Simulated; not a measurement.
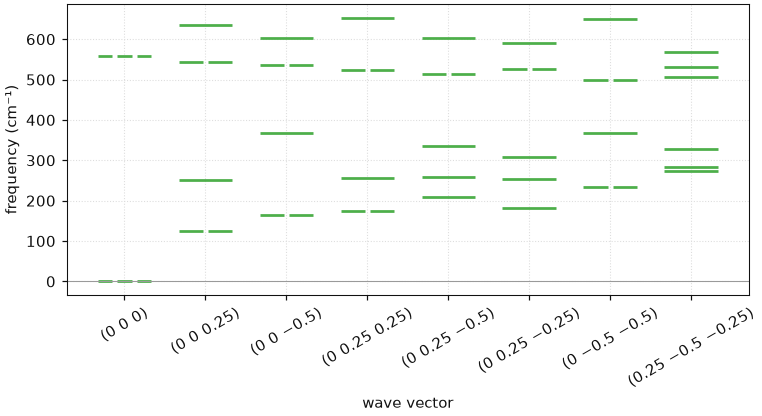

The figure shows the phonon frequencies at several wave vectors (in fractions of the reciprocal vectors of the given cell). Imaginary frequencies are drawn as negative.

Calculation: harmonic phonon frequencies at the irreducible points of a q mesh with atoms at rest in the given cell, q in fractions of the reciprocal cell vectors, no long-range term at q = 0, imaginary frequencies are negative, the first points where there are many; plane waves with PAW datasets. Level: PBE, no spin polarisation.

### For which of these solids was it computed?
A. BeS, F-43m (No. 216), 14.5 Å³/atom
B. NbB₂, P6/mmm (No. 191), 9.3 Å³/atom
C. Sc₂InNi₂, P4/mbm (No. 127), 17.3 Å³/atom

A, BeS: modes from 0.0 to 653.7 cm⁻¹. The others give: Sc₂InNi₂, modes from 0.0 to 233.1 cm⁻¹; NbB₂, modes from 0.0 to 799.1 cm⁻¹.

For NbB₂, limits of the calculation: metal sensitive to the k mesh.

For Sc₂InNi₂, limits of the calculation: metal sensitive to the k mesh; no spin polarisation, a magnetic state may lie lower.

Timing: 3 timed runs behind this (PBE phonon) took 76 s to 15 min of wall time each, on 1 to 4 threads of various AMD EPYC and Intel Xeon processors. The hosts were shared, so the times are rough. The program was a development build.
